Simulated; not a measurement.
ZnPt3: geometry relaxation

System: ZnPt3 (Pm-3m, 8 atoms in the cell).
Method: DFT PBE, scalar-relativistic, plane waves, PAW, no spin polarisation.

The structure derives from an entry of the Crystallography Open Database. It belongs to a series of runs on one base structure; here: 0 of 6 Pt sites taken by Au, cell and atoms relaxed. Figures and captions count atoms from 1; the log counts them from 0 in places.

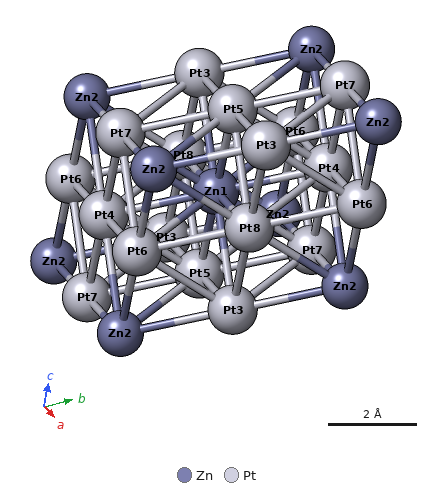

*The starting structure (ball-and-stick view of the cell of the calculation, seen slightly off an axis; atoms are numbered from 1 in the order of the input).*

Near neighbours in the crystal (not all of them lie inside the picture): Zn has 12 Pt at 2.78 Å; Pt has 8 Pt at 2.78 Å and 4 Zn at 2.78 Å.

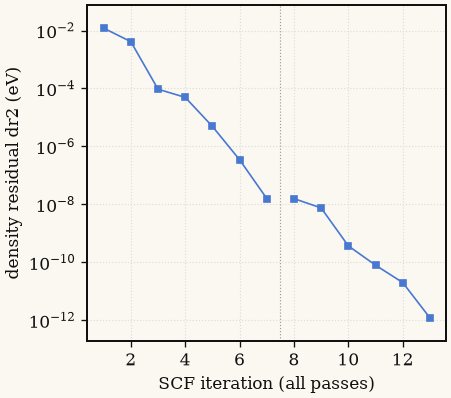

*Convergence of the self-consistent field: density residual dr2 against the SCF iteration. The dotted lines part the SCF passes of the relaxation: geometry steps, rejected trials and re-solves on a re-selected basis.*

The passes take 7 and 6 iterations.

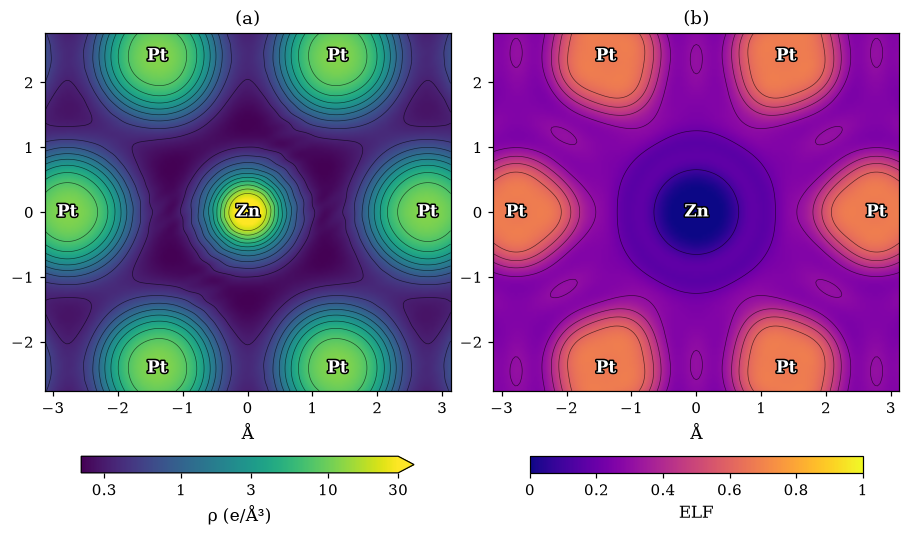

*(a) valence pseudo-density; (b) electron localisation function on the (010) plane of the calculation cell.*

Atoms in the plane: Zn and Pt. Zn–Pt (2.78 Å): ρ at the midpoint is about 0.28 e/Å³, with its minimum of 0.25 e/Å³ about 1.2 Å from Zn; the ELF is about 0.25 at the midpoint; no shared electron pair. Pt–Pt (2.78 Å): ρ is about 0.37 e/Å³ halfway; the ELF is about 0.30 at the midpoint; no shared electron pair. Away from the nuclei the density in this plane falls to 0.21 e/Å³ at its lowest. The strong features right at Pt lie inside the PAW spheres (semicore, d or f shells) and say nothing about bonding. In a PAW calculation such maps are meaningful between the atoms, not at the nuclei.

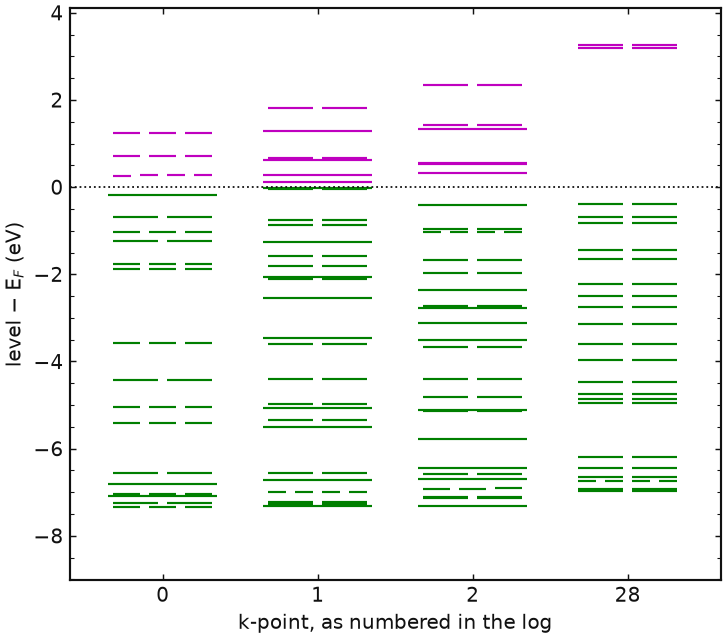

*Kohn–Sham levels near the Fermi level (dotted) at the few k-points that the log prints; levels within 0.02 eV of each other stand side by side.*

The system is metallic on the full mesh.

The input and output of the run follow.

Input file
```yaml
crystal:
  lattice:
    - [-3.9289086101, 3.9289086101, 0.0]
    - [0.0, 3.9289086101, -3.9289086101]
    - [-3.9289086101, 0.0, -3.9289086101]
  atoms:
    - { symbol: Zn, position: [0.5, 0.5, 0.5] }
    - { symbol: Zn, position: [0.0, 0.0, 0.0] }
    - { symbol: Pt, position: [0.0, 0.5, 0.0] }
    - { symbol: Pt, position: [0.5, 0.0, 0.5] }
    - { symbol: Pt, position: [0.5, 0.5, 0.0] }
    - { symbol: Pt, position: [0.0, 0.0, 0.5] }
    - { symbol: Pt, position: [0.5, 0.0, 0.0] }
    - { symbol: Pt, position: [0.0, 0.5, 0.5] }
basis:
  ecutwfc: 420
kpoints:
  mp_grid: { grid: [8, 8, 8] }
hamiltonian:
  xc: pbe
scf:
  occupations: { method: gaussian, width: 0.1 }
output:
  forces: true
  stress: true
  eigenvalues: true
  write_density: true
  write_potential: true
  elf: true
  volumetric_format: npy
relax:
  adjacent_minimum: "off"
  f_tol: 0.015
  max_steps: 60
  cell: { stress_tol: 0.15 }
```

Command:
```bash
dft run input.yaml --threads 1 --pin off --max-ram 2560MiB --backend cpu --events-out ev --progress --plain --runs-dir out
```

The program's output
```
Engine: dft, aarch64-unknown-linux-gnu
Pseudopotentials: kind: paw
Pseudopotential: Zn, paw, valence charge 12, recommended cutoff 420 eV (normal), Zn.paw
Pseudopotential: Pt, paw, valence charge 18, recommended cutoff 420 eV (normal), Pt.paw
Functional definition: PBE
  parameter kappa = 0.804
  parameter beta = 0.06672455060314922
  exchange = pbe_x(kappa = kappa, mu = beta*pi^2/3)
  correlation = pbe_c(beta = beta)
Crystal: 8 atoms, lattice volume = 121.296 Å³
Basis set: ecut = 420 eV, 2421 PW (Γ), exchange–correlation on 80×80×80 points (8 copies of the dense FFT grid, shifted against one another)
Bands: 80, of which v1, the nominal top of the filled ones, is band 66 counted from 1 (65 counted from 0)
Symmetry: 96 space group operations
Space group: Pm-3m (ITA 221), of the structure as read, at distance tolerance 5.0e-5 Å
k-points: 29 of 512
Non-local potential: Zn, projectors of the file, l = 0: 2, l = 1: 2, l = 2: 3, l = 3: 1
Non-local potential: Pt, projectors of the file, l = 0: 3, l = 1: 2, l = 2: 2, l = 3: 1
PAW form: soft (Blöchl's): semilocal exchange-correlation on the pseudo side does not see the compensation charge
PAW one-centre angular grid: Zn, 590 points (default); XC on 64 Gauss nodes
PAW one-centre angular grid: Pt, 590 points (default); XC on 64 Gauss nodes
Initial density: superposition of atomic densities (neutral atoms: chi_scale 0, normalization atom), corrected by the library's trained network
Initial wavefunctions: pseudopotential atomic-orbital guess
Functional: x = pbe(κ = 0.804, μ = 0.2195149727645171), c = pbe(β = 0.06672455060314922)
SCF iter   1: F=—  HF=-81778.711552 eV  |F-HF|=—  |Δ(HF+E_count)|=         —  Δρ=3.96e-3  dr2=1.21e-2  ethr=1.77e-3  ⟨swp⟩=5.1  Hψ=7862  notcnv=0  defer=46
preconditioner: auto → Kerker (q_TF=auto, 2.767 Å⁻¹)  [metal: Δε(μ)=0.024 eV  Ē_g=9.457 eV  σ=0.100 eV  W_gap=0.14  n_scr=50 (ndim 8)  ℏωp=30.9 eV  f_vac=0.000  D(μ)=8.89/eV (n_scr^D=112)]
SCF iter   2: F=—  HF=-81778.714327 eV  |F-HF|=—  |Δ(HF+E_count)|=   2.78e-3  Δρ=2.20e-3  dr2=4.14e-3  ethr=9.14e-6  ⟨swp⟩=2.0  Hψ=3255  notcnv=0  defer=53
SCF iter   3: F=—  HF=-81778.714559 eV  |F-HF|=—  |Δ(HF+E_count)|=   2.32e-4  Δρ=3.41e-4  dr2=9.46e-5  ethr=3.14e-6  ⟨swp⟩=2.1  Hψ=3135  notcnv=0  defer=53
SCF iter   4: F=—  HF=-81778.714570 eV  |F-HF|=—  |Δ(HF+E_count)|=   1.11e-5  Δρ=2.13e-4  dr2=4.94e-5  ethr=7.17e-8  ⟨swp⟩=2.0  Hψ=3408  notcnv=0  defer=53
SCF iter   5: F=—  HF=-81778.714550 eV  |F-HF|=—  |Δ(HF+E_count)|=   2.02e-5  Δρ=6.11e-5  dr2=4.92e-6  ethr=3.75e-8  ⟨swp⟩=2.0  Hψ=3271  notcnv=0  defer=53
SCF iter   6: F=—  HF=-81778.714549 eV  |F-HF|=—  |Δ(HF+E_count)|=   8.45e-7  Δρ=2.50e-5  dr2=3.47e-7  ethr=3.72e-9  ⟨swp⟩=2.0  Hψ=3264  notcnv=0  defer=53
SCF iter   7: F=-81778.714549 eV  HF=-81778.714549 eV  |F-HF|=3.99e-9  |Δ(HF+E_count)|=   7.75e-8  Δρ=3.82e-6  dr2=1.59e-8  ethr=7.58e-11  ⟨swp⟩=11.7  Hψ=15462  notcnv=0
SCF 1 converged in 7 iterations: F = -81778.714549 eV  dr2 = 1.59e-8
  greatest PAW one-centre occupation: 1.000 electrons in one spin orbital (limit 2), on the Pt atom at site 7 (counted from 0), in its partial waves of l = 0
relax step   1: F+E_penalty+E_count = -81778.71454918 eV  Δ(F+E_penalty+E_count) = +0.000e0 eV  max|allowed force component| = 3.989e-29 eV/Å  Δτ_max = 0.0000 Å  P = -0.015 GPa  Ω = 121.296 Å³  (7 SCF iters, dr2 threshold 1.00e-7 eV, accepted)
Initial density: handed on by an earlier stage of this run
Initial wavefunctions: pseudopotential atomic-orbital guess (no wavefunctions were taken with the density)
iter 1 solved again at ethr=5.74e-8 eV; its pass at ethr=3.10e-3 eV (dr2=7.58e-5 eV) is discarded
SCF iter   1: F=—  HF=-81778.714542 eV  |F-HF|=—  |Δ(HF+E_count)|=         —  Δρ=3.81e-6  dr2=1.58e-8  ethr=5.74e-8  ⟨swp⟩=3.0  Hψ=13823  notcnv=0
preconditioner: auto → Kerker (q_TF=auto, 2.767 Å⁻¹)  [metal: Δε(μ)=0.026 eV  Ē_g=9.459 eV  σ=0.100 eV  W_gap=0.15  n_scr=50 (ndim 8)  ℏωp=30.9 eV  f_vac=0.000  D(μ)=9.18/eV (n_scr^D=112)]
SCF iter   2: F=—  HF=-81778.714549 eV  |F-HF|=—  |Δ(HF+E_count)|=   7.37e-6  Δρ=2.54e-6  dr2=7.51e-9  ethr=1.20e-11  ⟨swp⟩=2.8  Hψ=4598  notcnv=0
iter 3 did not close the SCF: its close was put off for the readings that it lacked (scf_convergence_deferred on its scf_iter line)
SCF iter   3: F=-81778.714549 eV  HF=-81778.714549 eV  |F-HF|=2.62e-10  |Δ(HF+E_count)|=  6.11e-10  Δρ=5.70e-7  dr2=3.69e-10  ethr=5.69e-12  ⟨swp⟩=2.0  Hψ=3419  notcnv=0
iter 4 did not close the SCF: its close was put off for the readings that it lacked (scf_convergence_deferred on its scf_iter line)
SCF iter   4: F=-81778.714549 eV  HF=-81778.714549 eV  |F-HF|=2.04e-10  |Δ(HF+E_count)|=  2.91e-11  Δρ=2.61e-7  dr2=7.95e-11  ethr=1.00e-12  ⟨swp⟩=2.0  Hψ=2794  notcnv=0
iter 5 did not close the SCF: its close was put off for the readings that it lacked (scf_convergence_deferred on its scf_iter line)
SCF iter   5: F=-81778.714549 eV  HF=-81778.714549 eV  |F-HF|=1.46e-11  |Δ(HF+E_count)|=  5.82e-11  Δρ=1.55e-7  dr2=2.00e-11  ethr=1.00e-12  ⟨swp⟩=2.0  Hψ=2618  notcnv=0
SCF iter   6: F=-81778.714549 eV  HF=-81778.714549 eV  |F-HF|=2.91e-11  |Δ(HF+E_count)|=  2.91e-11  Δρ=3.18e-8  dr2=1.21e-12  ethr=1.00e-12  ⟨swp⟩=4.0  Hψ=9359  notcnv=0
SCF 2 converged in 6 iterations: F = -81778.714549 eV  dr2 = 1.21e-12
relax step   2: F+E_penalty+E_count = -81778.71454919 eV  Δ(F+E_penalty+E_count) = -3.565e-9 eV  max|allowed force component| = 5.264e-29 eV/Å  Δτ_max = 0.0000 Å  P = -0.015 GPa  Ω = 121.296 Å³  stress off target by 1.49e-2 GPa  SCF on the basis re-selected at this cell (its energy is not comparable with the rows above)  (6 SCF iters)
basis re-selected at this cell: Δ(F+E_penalty+E_count) = -3.565e-9 eV, ΔP = +0.000 GPa vs the last step (what re-selecting the basis moved, of the pressure what is left beyond the Pulay correction that the steps carried, after the strain that the cell walked since its last selection, with what the two solves' SCF thresholds leave and, on support functions, any second-order correction that the steps lacked; it is no measure of the basis error at this ecutwfc). This SCF's stress stands 1.49e-2 GPa from its target on what of the cell is left free (relax.cell.stress_tol is 1.50e-1 GPa) and its largest allowed force component is 5.26e-29 eV/Å (relax.f_tol is 1.50e-2 eV/Å): within both
SCF converged after 6 iterations
Free energy (F): -81778.714549 eV
Harris-Foulkes:  -81778.714549 eV  (|F-HF|=2.91e-11)
Internal energy: -81778.668668 eV  (E = F + TS)
E sigma→0 (E₀):  -81778.691608 eV
Entropy (-TS):   -0.045881 eV (-5.735 meV/atom)
Fermi energy:    19.827649 eV
--- Per-component energies (eV) ---
  E_band       = -798.233024
  E_kinetic    = 4088.382931
  E_local      = -12223.953064  (includes V_loc(G=0)·N_el)
  E_nonlocal   = 2425.504770
  E_hartree    = 4680.107416
  E_xc         = -1846.303916
  E_vxc        = -1922.716237  (∫ρ·V_xc dr)
  E_paw        = -60380.001769  (= ΣΔE_a)
  E_vpaw       = -2525.666690  (= ΣTr[D̂ρ^β])
  E_aug_tail   = 0.000430  (compensation charges beyond the density's cutoff)
  E_ewald      = -18522.405465
  E_smearing   = -0.045881  (= −TS)
  E_closure    = -0.000000  (closes the sum)
  Σ components = -81778.714549   (vs F -81778.714549, Δ=0.00e0)
--- Forces (eV/Å), atoms counted from 1 ---
  atom   1  Zn    -0.00000000    -0.00000000     0.00000000
  atom   2  Zn    -0.00000000    -0.00000000    -0.00000000
  atom   3  Pt    -0.00000000     0.00000000    -0.00000000
  atom   4  Pt    -0.00000000     0.00000000    -0.00000000
  atom   5  Pt    -0.00000000     0.00000000     0.00000000
  atom   6  Pt    -0.00000000    -0.00000000     0.00000000
  atom   7  Pt    -0.00000000     0.00000000    -0.00000000
  atom   8  Pt    -0.00000000    -0.00000000     0.00000000
  max |Σ_I F_I| component: 6.22e-28 eV/Å
--- Stress (GPa, compression-positive) ---
       -0.014904       0.000000       0.000000
       -0.000000      -0.014904      -0.000000
       -0.000000       0.000000      -0.014904
  P = ⅓ Tr σ = -0.0149 GPa (-0.149 kbar)
--- Band table (eV; the first three rows and the last of 29) ---
  k-point 0: bands = ["-78.4084", "-78.3867", "-78.3867", "-78.3867", "-78.3760", "-78.3760", "-32.9227", "-32.7908", "-32.7908", "-32.7908", "-32.7227", "-32.7227", "-32.7227", "-32.5650", "-32.5650", "-32.5650", "-32.5268", "-32.5268", "-32.4761", "-32.4761", "-32.4761", "-32.4575", "-32.4575", "-32.4575", "9.9626", "12.4889", "12.4889", "12.4889", "12.5724", "12.5724", "12.7464", "12.7936", "12.7936", "12.7936", "13.0072", "13.2685", "13.2685", "14.4092", "14.4092", "14.4092", "14.7898", "14.7898", "14.7898", "15.4140", "15.4140", "16.2599", "16.2599", "16.2599", "17.9385", "17.9385", "17.9385", "18.0702", "18.0702", "18.0702", "18.5954", "18.5954", "18.8063", "18.8063", "18.8063", "19.1427", "19.1427", "19.6520", "20.0893", "20.1058", "20.1058", "20.1058", "20.5419", "20.5419", "20.5419", "21.0688", "21.0688", "21.0688", "24.0300", "24.7242", "24.7242", "24.7242", "26.4789", "27.7112", "27.7112", "29.7430"]
  k-point 1: bands = ["-78.4076", "-78.3876", "-78.3863", "-78.3863", "-78.3764", "-78.3764", "-32.9129", "-32.7926", "-32.7809", "-32.7809", "-32.7183", "-32.7172", "-32.7172", "-32.5687", "-32.5687", "-32.5610", "-32.5322", "-32.5322", "-32.4890", "-32.4779", "-32.4779", "-32.4625", "-32.4625", "-32.4616", "10.1089", "12.5054", "12.5497", "12.5497", "12.6146", "12.6146", "12.8239", "12.8239", "12.8286", "12.8383", "13.1045", "13.2665", "13.2665", "14.3213", "14.4810", "14.4810", "14.7698", "14.8496", "14.8496", "15.4163", "15.4163", "16.2267", "16.2267", "16.3716", "17.2879", "17.7304", "17.7304", "17.7604", "18.0207", "18.0207", "18.2440", "18.2440", "18.5576", "18.9537", "18.9537", "19.0625", "19.0625", "19.7772", "19.7772", "19.8066", "19.9378", "20.1148", "20.4559", "20.4883", "20.4883", "21.1110", "21.6529", "21.6529", "24.2235", "24.7887", "24.7887", "25.5408", "26.7452", "27.7616", "27.7616", "29.6189"]
  k-point 2: bands = ["-78.4052", "-78.3899", "-78.3852", "-78.3852", "-78.3776", "-78.3776", "-32.8871", "-32.7985", "-32.7531", "-32.7531", "-32.7038", "-32.7024", "-32.7024", "-32.5796", "-32.5796", "-32.5507", "-32.5507", "-32.5494", "-32.5249", "-32.4817", "-32.4817", "-32.4733", "-32.4730", "-32.4730", "10.5326", "12.5068", "12.6965", "12.6965", "12.7205", "12.7205", "12.9094", "12.9094", "12.9187", "13.1198", "13.2559", "13.2559", "13.3877", "14.0463", "14.6938", "14.6938", "14.7239", "15.0161", "15.0161", "15.4315", "15.4315", "16.1523", "16.1523", "16.3213", "16.7005", "17.0547", "17.1115", "17.1115", "17.4635", "17.8502", "17.8502", "18.1611", "18.1611", "18.8053", "18.8053", "18.8074", "18.8074", "18.8632", "18.8632", "19.4203", "20.1410", "20.3549", "20.3920", "21.1567", "21.2613", "21.2613", "22.1715", "22.1715", "24.6460", "25.0335", "25.0335", "27.1721", "27.4447", "27.9132", "27.9132", "29.5691"]
  k-point 28: bands = ["-78.3944", "-78.3944", "-78.3868", "-78.3868", "-78.3791", "-78.3791", "-32.7712", "-32.7712", "-32.7080", "-32.7080", "-32.6855", "-32.6855", "-32.6218", "-32.6218", "-32.5913", "-32.5913", "-32.5883", "-32.5883", "-32.5374", "-32.5374", "-32.5153", "-32.5153", "-32.4949", "-32.4949", "12.8522", "12.8522", "12.8944", "12.8944", "13.0837", "13.0837", "13.0892", "13.0892", "13.1693", "13.1693", "13.3727", "13.3727", "13.6407", "13.6407", "14.8834", "14.8834", "14.9604", "14.9604", "15.0707", "15.0707", "15.3669", "15.3669", "15.8610", "15.8610", "16.2232", "16.2232", "16.6947", "16.6947", "17.0722", "17.0722", "17.3414", "17.3414", "17.5970", "17.5970", "18.1734", "18.1734", "18.3909", "18.3909", "19.0118", "19.0118", "19.1418", "19.1418", "19.4294", "19.4294", "23.0282", "23.0282", "23.0990", "23.0990", "26.9613", "26.9613", "27.6697", "27.6697", "28.3578", "28.3578", "29.2045", "29.2045"]
--- Relaxed structure (1 steps of the walk, 1 accepted, 1 SCFs on fresh bases) ---
  F+E_penalty+E_count = -81778.71454919 eV   max|allowed force component| = 5.264e-29 eV/Å   (the final SCF, on the basis selected at the relaxed cell)
  cell:  # Å, volume = 121.2958 Å³
    - [-3.9289086101, 3.9289086101, 0.0]
    - [0.0, 3.9289086101, -3.9289086101]
    - [-3.9289086101, 0.0, -3.9289086101]
  atoms:
    - { symbol: Zn, position: [0.5, 0.5, 0.5] }
    - { symbol: Zn, position: [0.0, 0.0, -0.0] }
    - { symbol: Pt, position: [0.0, 0.5, 0.0] }
    - { symbol: Pt, position: [0.5, 0.0, 0.5] }
    - { symbol: Pt, position: [0.5, 0.5, 0.0] }
    - { symbol: Pt, position: [0.0, 0.0, 0.5] }
    - { symbol: Pt, position: [0.5, 0.0, 0.0] }
    - { symbol: Pt, position: [0.0, 0.5, 0.5] }
```

Trajectory as extended XYZ (Å, eV, eV/Å), 2 frames, from step=1 to step=2
```
8
Lattice="-3.9289 3.9289 0.0000 0.0000 3.9289 -3.9289 -3.9289 0.0000 -3.9289" Properties=species:S:1:pos:R:3:forces:R:3 step=1 energy=-81778.71455 pressure_GPa=-0.01
Zn   -3.9289    3.9289   -3.9289    0.0000   0.0000   0.0000
Zn    0.0000    0.0000    0.0000    0.0000   0.0000   0.0000
Pt    0.0000    1.9645   -1.9645    0.0000   0.0000   0.0000
Pt   -3.9289    1.9645   -1.9645    0.0000   0.0000   0.0000
Pt   -1.9645    3.9289   -1.9645    0.0000   0.0000   0.0000
Pt   -1.9645    0.0000   -1.9645    0.0000   0.0000   0.0000
Pt   -1.9645    1.9645    0.0000    0.0000   0.0000   0.0000
Pt   -1.9645    1.9645   -3.9289    0.0000   0.0000   0.0000
8
Lattice="-3.9289 3.9289 0.0000 0.0000 3.9289 -3.9289 -3.9289 0.0000 -3.9289" Properties=species:S:1:pos:R:3:forces:R:3 step=2 energy=-81778.71455 pressure_GPa=-0.01
Zn   -3.9289    3.9289   -3.9289    0.0000   0.0000   0.0000
Zn    0.0000    0.0000    0.0000    0.0000   0.0000   0.0000
Pt    0.0000    1.9645   -1.9645    0.0000   0.0000   0.0000
Pt   -3.9289    1.9645   -1.9645    0.0000   0.0000   0.0000
Pt   -1.9645    3.9289   -1.9645    0.0000   0.0000   0.0000
Pt   -1.9645    0.0000   -1.9645    0.0000   0.0000   0.0000
Pt   -1.9645    1.9645    0.0000    0.0000   0.0000   0.0000
Pt   -1.9645    1.9645   -3.9289    0.0000   0.0000   0.0000
```

Results in brief

```tsv
quantity	value
outcome	converged
space group (tolerance 0.01 Å)	Pm-3m (221)
electrons treated	132
free energy	−81778.7145 eV
Fermi energy	19.828 eV
gap on the k-point mesh	none (metallic)
pressure	−0.01 GPa
final volume	121.30 Å³
largest force (length of the vector) at the end	under 0.001 eV/Å
final cell	a = 5.556 Å, b = 5.556 Å, c = 5.556 Å, α = 60.00°, β = 60.00°, γ = 60.00°
hardware	1 thread of Arm Neoverse V1, 24 GiB of memory available, shared host
wall time	44 s
peak memory	0.52 GiB
```

Remarks

Spin–orbit coupling is left out, which matters for Pt.
